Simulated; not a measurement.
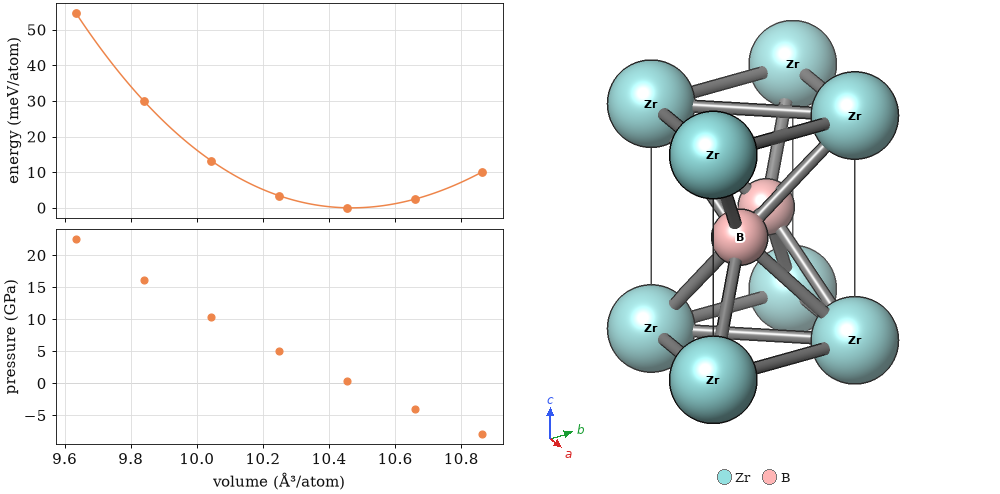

The plot gives the computed energy and pressure against volume for ZrB₂, space group P6/mmm (No. 191). The conventional cell is drawn beside the plot.

Cell as given: a = 3.170 Å, b = 3.170 Å, c = 3.533 Å, α = 90.00°, β = 90.00°, γ = 120.00°; 3 atoms.

Calculation: plane-wave DFT, no spin polarisation; energies at scaled volumes of the given cell, shape and fractions fixed, counted from the fit's minimum, third-order Birch-Murnaghan fit. Level: rPW86-PBE.

k mesh 10×10×8; occupations Gaussian; smearing width 0.1 eV; potentials built-in PAW; wave cutoff 420 eV; density cutoff 1680 eV.

Q: How stiff is the solid, and where is its volume at rest?

A: A third-order Birch–Murnaghan fit gives V0 = 10.47 Å³/atom, B0 = 230 GPa and B′ = 3.9.

Q: Read off the course of the pressure.

A: It falls from 22.50 GPa at volume 9.63 Å³/atom to −7.94 GPa at 10.86 Å³/atom, and changes sign near 10.47 Å³/atom.

Keep in mind: the functional was run on potentials made for another functional; the atomic fractions, and in a volume scan the shape, are frozen while scaling, which makes layered, chain and framework solids too stiff.

The computed values:

```
volume (Å³/atom)  energy (meV/atom)  pressure (GPa)
            9.63              54.72           22.50
            9.84              30.08           16.12
           10.04              13.22           10.33
           10.25               3.43            5.08
           10.45               0.01            0.32
           10.66               2.41           -4.01
           10.86              10.10           -7.94
```

A run of the rPW86-PBE equation of state behind this (3 atoms in its input) needed 7.2 s of wall time on 2 threads of Arm Neoverse V2. The host was shared with other jobs. The program was a development build.
